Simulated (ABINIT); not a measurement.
SnSe: optical-spectrum calculation (part 2 of 2)

The same run, continued: SnSe (2 atoms in the cell); Kohn-Sham DFT of a periodic cell, LDA, PseudoDojo NC SR LDA v0.4 stringent, no spin polarisation (ABINIT 10.8.3); cutoff 1306.15 eV, 6×6×6 k-mesh, fixed occupations. The structure derives from an entry of the Crystallography Open Database.

Geometry of the input (Å; fractional positions):
```
0.0000  3.0100  3.0100
3.0100  0.0000  3.0100
3.0100  3.0100  0.0000
Sn 0.0000  0.0000  0.0000
Se 0.5000  0.5000  0.5000
```

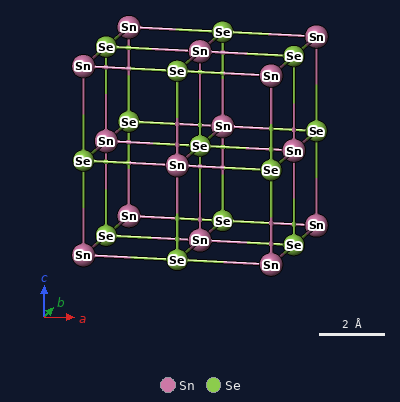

Fig. 1: The input geometry (ball-and-stick view of the cell 4 times as large as that of the calculation, set on its symmetry axes, seen slightly off an axis). An atom can appear more than once, as a periodic image.

## What the program printed, continued
```
 Cartesian components of stress tensor (hartree/bohr^3)
  sigma(1 1)=  1.42983699E-04  sigma(3 2)=  0.00000000E+00
  sigma(2 2)=  1.42983699E-04  sigma(3 1)=  0.00000000E+00
  sigma(3 3)=  1.42983699E-04  sigma(2 1)=  0.00000000E+00

--- !ResultsGS
iteration_state: {dtset: 1, }
comment   : Summary of ground state results
lattice_vectors:
- [  0.0000000,   5.6880756,   5.6880756, ]
- [  5.6880756,   0.0000000,   5.6880756, ]
- [  5.6880756,   5.6880756,   0.0000000, ]
lattice_lengths: [   8.04415,    8.04415,    8.04415, ]
lattice_angles: [ 60.000,  60.000,  60.000, ] # degrees, (23, 13, 12)
lattice_volume:   3.6806632E+02
convergence: {deltae: -4.297E-11, res2:  2.728E-13, residm:  3.609E-15, diffor: null, }
etotal    :  -5.63002582E+02
entropy   :   0.00000000E+00
fermie    :   2.33169362E-01
cartesian_stress_tensor: # hartree/bohr^3
- [  1.42983699E-04,   0.00000000E+00,   0.00000000E+00, ]
- [  0.00000000E+00,   1.42983699E-04,   0.00000000E+00, ]
- [  0.00000000E+00,   0.00000000E+00,   1.42983699E-04, ]
pressure_GPa:  -4.2067E+00
xred      :
- [  0.0000E+00,   0.0000E+00,   0.0000E+00, Sn]
- [  5.0000E-01,   5.0000E-01,   5.0000E-01, Se]
cartesian_forces: # hartree/bohr
- [ -0.00000000E+00,  -0.00000000E+00,  -0.00000000E+00, ]
- [ -0.00000000E+00,  -0.00000000E+00,  -0.00000000E+00, ]
force_length_stats: {min:   0.00000000E+00, max:   0.00000000E+00, mean:   0.00000000E+00, }
...

 Integrated electronic density in atomic spheres:
 ------------------------------------------------
 Atom  Sphere_radius  Integrated_density
    1        2.00000         18.51004068
    2        2.00000         21.21282499
================================================================================

 ----iterations are completed or convergence reached----

 Mean square residual over all n,k,spin=   75.718E-19; max=  36.091E-16
 reduced coordinates (array xred) for    2 atoms
       0.000000000000      0.000000000000      0.000000000000
       0.500000000000      0.500000000000      0.500000000000
 rms dE/dt=  0.0000E+00; max dE/dt=  0.0000E+00; dE/dt below (all hartree)
    1       0.000000000000      0.000000000000      0.000000000000
    2       0.000000000000      0.000000000000      0.000000000000

 cartesian coordinates (angstrom) at end:
    1      0.00000000000000     0.00000000000000     0.00000000000000
    2      3.00999999794551     3.00999999794551     3.00999999794551

 cartesian forces (hartree/bohr) at end:
    1     -0.00000000000000    -0.00000000000000    -0.00000000000000
    2     -0.00000000000000    -0.00000000000000    -0.00000000000000
 frms,max,avg= 0.0000000E+00 0.0000000E+00   0.000E+00  0.000E+00  0.000E+00 h/b

 cartesian forces (eV/Angstrom) at end:
    1     -0.00000000000000    -0.00000000000000    -0.00000000000000
    2     -0.00000000000000    -0.00000000000000    -0.00000000000000
 frms,max,avg= 0.0000000E+00 0.0000000E+00   0.000E+00  0.000E+00  0.000E+00 e/A
 length scales=  1.000000000000  1.000000000000  1.000000000000 bohr
              =  0.529177210544  0.529177210544  0.529177210544 angstroms
 Fermi (or HOMO) energy (hartree) =   0.23317   Average Vxc (hartree)=  -0.38396
 Eigenvalues (hartree) for nkpt=  28  k points:
 kpt#   1, nband= 23, wtk=  0.02778, kpt= -0.0833 -0.1667  0.0000 (reduced coord)
  -7.37072   -5.16714   -5.16714   -5.16714   -4.50949   -2.88919   -2.88919   -2.88919
  -1.51796   -1.51796   -1.51791   -1.51791   -1.51791   -0.55108   -0.55097   -0.55093
  -0.55081   -0.55079   -0.26562    0.01845    0.15141    0.15359    0.19429
 prteigrs : prtvol=0 or 1, do not print more k-points.

--- !EnergyTerms
iteration_state     : {dtset: 1, }
comment             : Components of total free energy in Hartree
kinetic             :  2.22705957381337E+02
hartree             :  2.12714458506903E+02
xc                  : -5.90946194103538E+01
Ewald energy        : -2.64180370944287E+02
psp_core            :  6.67492704030151E+00
local_psp           : -5.87100591636687E+02
non_local_psp       : -9.47223429498657E+01
total_energy        : -5.63002582012652E+02
total_energy_eV     : -1.53200807166309E+04
band_energy         : -9.24667619258767E+01
...

 Cartesian components of stress tensor (hartree/bohr^3)
  sigma(1 1)=  1.42983699E-04  sigma(3 2)=  0.00000000E+00
  sigma(2 2)=  1.42983699E-04  sigma(3 1)=  0.00000000E+00
  sigma(3 3)=  1.42983699E-04  sigma(2 1)=  0.00000000E+00

-Cartesian components of stress tensor (GPa)         [Pressure= -4.2067E+00 GPa]
- sigma(1 1)=  4.20672565E+00  sigma(3 2)=  0.00000000E+00
- sigma(2 2)=  4.20672565E+00  sigma(3 1)=  0.00000000E+00
- sigma(3 3)=  4.20672565E+00  sigma(2 1)=  0.00000000E+00

================================================================================
== DATASET  2 ==================================================================

--- !DatasetInfo
iteration_state: {dtset: 2, }
dimensions: {natom: 2, nkpt: 28, mband: 39, nsppol: 1, nspinor: 1, nspden: 1, mpw: 5877, }
cutoff_energies: {ecut:  48.0, pawecutdg:  -1.0, }
electrons: {nelect:   4.60000000E+01, charge:   0.00000000E+00, occopt:   1.00000000E+00, tsmear:   1.00000000E-02, }
meta: {optdriver: 0, ionmov: 0, optcell: 0, iscf: -2, paral_kgb: 0, }
...

 mkfilename : getden/=0, take file _DEN from output of DATASET   1.

 Exchange-correlation functional for the present dataset will be:
  LDA: Perdew-Wang 92 LSD fit to Ceperley-Alder data - ixc=7
  J.P.Perdew and Y.Wang, PRB 45, 13244 (1992)

 Real(R)+Recip(G) space primitive vectors, cartesian coordinates (Bohr,Bohr^-1):
 R(1)=  0.0000000  5.6880756  5.6880756  G(1)= -0.0879032  0.0879032  0.0879032
 R(2)=  5.6880756  0.0000000  5.6880756  G(2)=  0.0879032 -0.0879032  0.0879032
 R(3)=  5.6880756  5.6880756  0.0000000  G(3)=  0.0879032  0.0879032 -0.0879032
 Unit cell volume ucvol=  3.6806632E+02 bohr^3
 Angles (23,13,12)=  6.00000000E+01  6.00000000E+01  6.00000000E+01 degrees

 getcut: wavevector=  0.0000  0.0000  0.0000  ngfft=  54  54  54
         ecut(hartree)=     48.000   => boxcut(ratio)=   2.15316
--------------------------------------------------------------------------------

================================================================================
 Non-SCF case, kpt    1 ( -0.08333 -0.16667  0.00000), residuals and eigenvalues=
  3.99E-13  6.36E-13  7.44E-13  8.52E-13  3.55E-13  7.60E-13  1.60E-13  2.53E-13
  2.52E-13  3.30E-13  3.50E-13  3.59E-13  3.37E-13  4.89E-13  7.50E-13  8.68E-13
  3.56E-13  8.73E-13  4.32E-13  2.24E-13  8.44E-13  4.99E-13  1.72E-13  1.71E-13
  1.90E-13  5.08E-13  2.68E-13  4.01E-13  2.85E-13  5.55E-13  1.56E-13  6.35E-13
  5.82E-13  2.79E-13  8.13E-13  1.26E-12  1.05E-11  4.18E-10  3.00E-08
 -7.3707E+00 -5.1671E+00 -5.1671E+00 -5.1671E+00 -4.5095E+00 -2.8892E+00
 -2.8892E+00 -2.8892E+00 -1.5180E+00 -1.5180E+00 -1.5179E+00 -1.5179E+00
 -1.5179E+00 -5.5108E-01 -5.5097E-01 -5.5093E-01 -5.5081E-01 -5.5079E-01
 -2.6562E-01  1.8451E-02  1.5141E-01  1.5359E-01  1.9429E-01  3.1895E-01
  3.7638E-01  3.7878E-01  4.3226E-01  4.8708E-01  4.9213E-01  5.6585E-01
  5.8357E-01  6.0264E-01  6.5270E-01  8.9252E-01  8.9972E-01  9.5406E-01
  9.9920E-01  1.0022E+00  1.0485E+00
 prteigrs : prtvol=0 or 1, do not print more k-points.

--- !ResultsGS
iteration_state: {dtset: 2, }
comment   : Summary of ground state results
lattice_vectors:
- [  0.0000000,   5.6880756,   5.6880756, ]
- [  5.6880756,   0.0000000,   5.6880756, ]
- [  5.6880756,   5.6880756,   0.0000000, ]
lattice_lengths: [   8.04415,    8.04415,    8.04415, ]
lattice_angles: [ 60.000,  60.000,  60.000, ] # degrees, (23, 13, 12)
lattice_volume:   3.6806632E+02
convergence: {deltae:  0.000E+00, res2:  0.000E+00, residm:  9.994E-13, diffor:  0.000E+00, }
etotal    :  -5.63002582E+02
entropy   :   0.00000000E+00
fermie    :   2.33169362E-01
cartesian_stress_tensor: null
pressure_GPa: null
xred      :
- [  0.0000E+00,   0.0000E+00,   0.0000E+00, Sn]
- [  5.0000E-01,   5.0000E-01,   5.0000E-01, Se]
cartesian_forces: null
force_length_stats: {min: null, max: null, mean: null, }
...

 Integrated electronic density in atomic spheres:
 ------------------------------------------------
 Atom  Sphere_radius  Integrated_density
    1        2.00000         18.51004068
    2        2.00000         21.21282499
================================================================================

 ----iterations are completed or convergence reached----

 Mean square residual over all n,k,spin=   45.471E-14; max=  99.937E-14
 reduced coordinates (array xred) for    2 atoms
       0.000000000000      0.000000000000      0.000000000000
       0.500000000000      0.500000000000      0.500000000000

 cartesian coordinates (angstrom) at end:
    1      0.00000000000000     0.00000000000000     0.00000000000000
    2      3.00999999794551     3.00999999794551     3.00999999794551
 length scales=  1.000000000000  1.000000000000  1.000000000000 bohr
              =  0.529177210544  0.529177210544  0.529177210544 angstroms
 Eigenvalues (hartree) for nkpt=  28  k points:
 kpt#   1, nband= 39, wtk=  0.02778, kpt= -0.0833 -0.1667  0.0000 (reduced coord)
  -7.37072   -5.16714   -5.16714   -5.16714   -4.50949   -2.88919   -2.88919   -2.88919
  -1.51796   -1.51796   -1.51791   -1.51791   -1.51791   -0.55108   -0.55097   -0.55093
  -0.55081   -0.55079   -0.26562    0.01845    0.15141    0.15359    0.19429    0.31895
   0.37638    0.37878    0.43226    0.48708    0.49213    0.56585    0.58357    0.60264
   0.65270    0.89252    0.89972    0.95406    0.99920    1.00217    1.04847
 prteigrs : prtvol=0 or 1, do not print more k-points.

================================================================================
== DATASET  3 ==================================================================

--- !DatasetInfo
iteration_state: {dtset: 3, }
dimensions: {natom: 2, nkpt: 28, mband: 35, nsppol: 1, nspinor: 1, nspden: 1, mpw: 5877, }
cutoff_energies: {ecut:  48.0, pawecutdg:  -1.0, }
electrons: {nelect:   4.60000000E+01, charge:   0.00000000E+00, occopt:   1.00000000E+00, tsmear:   1.00000000E-02, }
meta: {optdriver: 8, wfk_task: 7, }
...

 mkfilename : getwfk/=0, take file _WFK from output of DATASET   2.

 Exchange-correlation functional for the present dataset will be:
  LDA: Perdew-Wang 92 LSD fit to Ceperley-Alder data - ixc=7
  J.P.Perdew and Y.Wang, PRB 45, 13244 (1992)

--------------------------------------------------------------------------------

 Computation of velocity matrix elements (DDK)

 Parameters extracted from the Abinit header:
    ecut:     48.0
    nkpt:    864
    mband:   39
    nsppol:  1
    nspinor: 1
    useylm:  0
    inclvkb: 2
    bmin: 1, bmax: 39
    Computing diagonal and off-diagonal matrix elements
    Between band index bmin: 1, bmax: 39

== END DATASET(S) ==============================================================
================================================================================

 -outvars: echo values of variables after computation  --------
            acell      1.0000000000E+00  1.0000000000E+00  1.0000000000E+00 Bohr
           etotal1    -5.6300258201E+02
           etotal3     0.0000000000E+00
            fcart1    -0.0000000000E+00 -0.0000000000E+00 -0.0000000000E+00
                      -0.0000000000E+00 -0.0000000000E+00 -0.0000000000E+00
            fcart3     0.0000000000E+00  0.0000000000E+00  0.0000000000E+00
                       0.0000000000E+00  0.0000000000E+00  0.0000000000E+00
            rprim      0.0000000000E+00  5.6880756351E+00  5.6880756351E+00
                       5.6880756351E+00  0.0000000000E+00  5.6880756351E+00
                       5.6880756351E+00  5.6880756351E+00  0.0000000000E+00
           strten1     1.4298369850E-04  1.4298369850E-04  1.4298369850E-04
                       0.0000000000E+00  0.0000000000E+00  0.0000000000E+00
           strten3     0.0000000000E+00  0.0000000000E+00  0.0000000000E+00
                       0.0000000000E+00  0.0000000000E+00  0.0000000000E+00
           xangst      0.0000000000E+00  0.0000000000E+00  0.0000000000E+00
                       3.0099999979E+00  3.0099999979E+00  3.0099999979E+00
             xred      0.0000000000E+00  0.0000000000E+00  0.0000000000E+00
                       5.0000000000E-01  5.0000000000E-01  5.0000000000E-01
 Calculation completed.
```

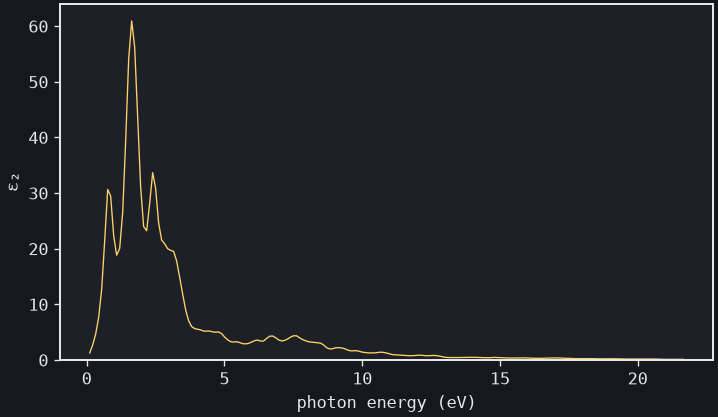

Fig. 2: Imaginary part of the dielectric function (first component that the program prints). The highest peak, 60.9, lies at 1.63 eV.
